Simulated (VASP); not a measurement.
System: Si₂Mo (space group P6_222).

Calculation (VASP 6.6.1): plane-wave DFT, no spin polarisation; energies at scaled volumes of the given cell, shape and fractions fixed, counted from the fit's minimum, third-order Birch-Murnaghan fit. All runs: no spin polarisation.

- wave cutoff: 520 eV

Settings that differ: PBEsol: k mesh 7×7×4, occupations Fermi–Dirac, potentials VASP-PAW-PBE-potentials,-recommended, smearing width 0.05 eV; LDA: k mesh 6×6×4, occupations Gaussian, potentials VASP-PAW-LDA-potentials,-recommended, smearing width 0.02 eV.

What does the calculation give for the pressure against volume, with one curve for each functional? The cases: PBEsol; LDA.

The fitted equilibrium volumes, smallest first, are LDA 13.054, PBEsol 13.247 Å³/atom. The fitted bulk moduli, smallest first, are PBEsol 221.5, LDA 227.7 GPa. For PBEsol, the pressure falls from 14.25 GPa at volume 12.51 Å³/atom to −12.21 GPa at 14.11 Å³/atom, and changes sign near 13.25 Å³/atom. For LDA, the pressure falls from 10.16 GPa at volume 12.53 Å³/atom to −8.20 GPa at 13.57 Å³/atom, and changes sign near 13.05 Å³/atom.

PBEsol:
```tsv
volume (Å³/atom)	pressure (GPa)
12.51	14.25
12.78	8.56
13.05	3.46
13.31	-1.12
13.58	-5.23
13.85	-8.91
14.11	-12.21
```

LDA:
```tsv
volume (Å³/atom)	pressure (GPa)
12.53	10.16
12.79	4.81
13.05	0.00
13.31	-4.32
13.57	-8.20
```

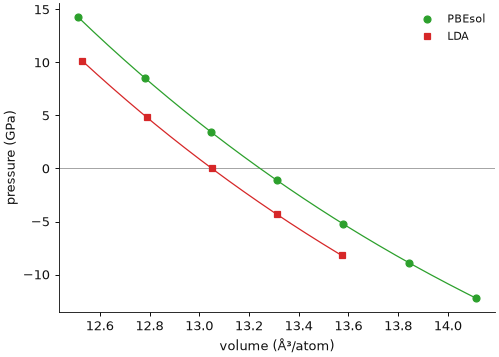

Caveats: the atomic fractions, and in a volume scan the shape, are frozen while scaling, which makes layered, chain and framework solids too stiff.

Wall times with 9 atoms in the input: LDA equation of state (6 runs), 22 s to 2 min each on 4 MPI ranks of Intel Xeon Platinum 8375C (Ice Lake); PBEsol equation of state (7 runs), 40 s to 5.2 min each on 4 MPI ranks of AMD EPYC 7R13 (Zen 3); PBEsol single point, 47 s on 4 MPI ranks of AMD EPYC 7R13 (Zen 3). Launch command: `mpirun -np 4 vasp_std > vasp.out`. The times give a sense of scale, and aren't a controlled comparison. The hosts were shared with other jobs.
